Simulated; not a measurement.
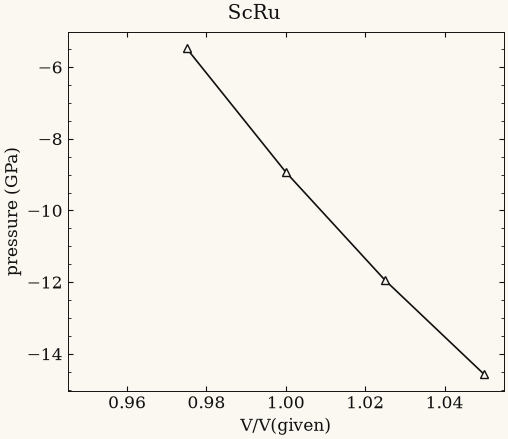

Plotted: pressure against V/V(given) for ScRu, space group Pm-3m (No. 221).

Cell as given: a = 3.199 Å, b = 3.199 Å, c = 3.199 Å, α = 90.00°, β = 90.00°, γ = 90.00°; 2 atoms.

How it was computed, with an electronic-structure code: periodic Kohn-Sham DFT of a crystal at fixed atoms, scaled to the stated factor times the given cell; pressure positive in compression. Level: LDA.

- method: frozen-core PAW
- relativity: scalar
- k mesh: 10×10×10
- occupations: Fermi–Dirac
- smearing width: 0.08 eV
- wave cutoff: 420 eV
- PAW set: soft_2

V(given) is 16.36 Å³/atom.

The point at V/V(given) 0.950 is left out of the plot. What does the calculation give there?

| V/V(given) | pressure (GPa) |
| --- | --- |
| 0.950 | −1.5 |

Caveats: PAW files made with PBE; the volumes run don't bracket the minimum of the energy, so any equilibrium value is extrapolated.

Cost: 5 timed runs behind this (inputs of 2 atoms) took 2.7 to 11 s of wall time each (median 2.8 s), on one thread (processor not recorded). The program was a development build.
